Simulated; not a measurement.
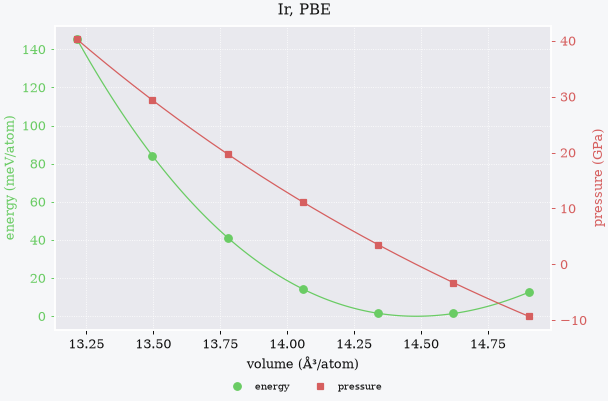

Plotted: energy and pressure against volume for Ir, space group Fm-3m (No. 225).

Cell as given: a = 2.709 Å, b = 2.709 Å, c = 2.709 Å, α = 60.00°, β = 60.00°, γ = 60.00°; 1 atom.

Method: plane-wave DFT, no spin polarisation; energies at scaled volumes of the given cell, shape and fractions fixed, counted from the fit's minimum, third-order Birch-Murnaghan fit. Level: PBE.

k mesh 12×12×12; occupations Fermi–Dirac; smearing width 0.05 eV; potentials built-in PAW; wave cutoff 420 eV; density cutoff 1680 eV.

Q: How stiff is the solid, and where is its volume at rest?

A: A third-order Birch–Murnaghan fit gives V0 = 14.48 Å³/atom, B0 = 349 GPa and B′ = 5.0.

Q: What does the pressure do across the range?

A: It falls from 40.26 GPa at volume 13.22 Å³/atom to −9.29 GPa at 14.90 Å³/atom, and changes sign near 14.49 Å³/atom.

The computed values:

| volume (Å³/atom) | energy (meV/atom) | pressure (GPa) |
| --- | --- | --- |
| 13.22 | 145 | 40.26 |
| 13.50 | 84 | 29.40 |
| 13.78 | 41 | 19.74 |
| 14.06 | 14 | 11.15 |
| 14.34 | 2 | 3.52 |
| 14.62 | 1 | −3.27 |
| 14.90 | 13 | −9.29 |

Timing: a run of the PBE equation of state behind this took 6.3 s of wall time on one thread of Intel Xeon at 2.3 GHz. The host was shared, and the program was a development build.
